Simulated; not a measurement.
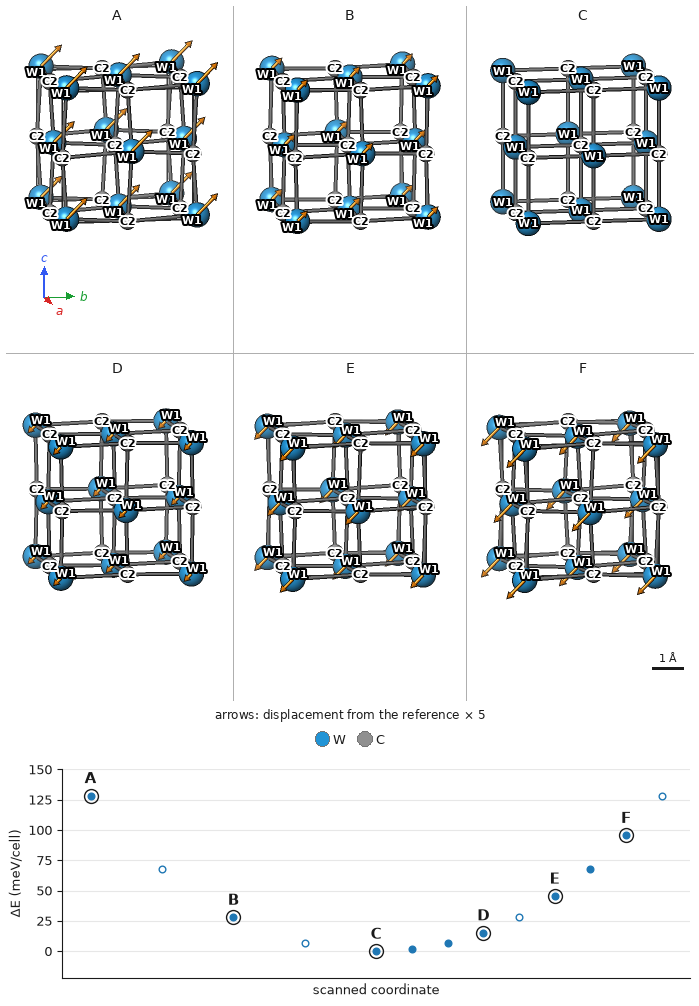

Frames of a one-coordinate scan of solid WC (Fm-3m). Hollow markers are points alike by symmetry, not computed again. Style: ball-and-stick. Shown: the conventional cell (4 times the calculation's cell), slightly off an axis. Orange arrows: displacements from the reference. Lengths and directions refer to the drawn axes.

These are results of an electronic-structure code, DFT r2SCAN, scalar-relativistic, plane waves, PAW, not measurements. (plane-wave cutoff 500 eV; k-point mesh 18 × 18 × 18; occupations gaussian; smearing width 0.15 eV; no spin polarisation). Energies (free energies at the smearing named) are counted from the cell as listed in its source, which wasn't relaxed.

Question: Which coordinate changes from frame to frame?

Answer: The whole W sublattice is shifted rigidly, towards the nearest copy of atom 1 (W) at 3.101 Å, all else fixed. In the frames the displacement is −0.20 Å (A), −0.10 Å (B), 0.00 Å (C), 0.075 Å (D), 0.125 Å (E), 0.175 Å (F). The lowest computed point lies at the displacement 0.00 Å (0.0 meV/cell). The end points stand at 128.5 meV/cell (−0.20 Å) and 128.5 meV/cell (0.20 Å). A fit over the points gives a curvature at zero of about 5.2 eV/Å² per cell. The well is symmetric. At the highest point the shortest interatomic distance is 2.06 Å, against 2.19 Å in the reference. The distortion takes the space group from Fm-3m to Imm2.

Cost: 9 of the runs behind this (r2SCAN single point; inputs of 2 atoms) took 12 to 97 s of wall time each (median 59 s), on one thread of Intel Xeon at 2.7 GHz. Launch command: `dft run input.yaml --threads 1 --pin off --max-ram 2560MiB --backend cpu --events-out ev --progress --plain --runs-dir out`. The hosts were shared, and the program was a development build.
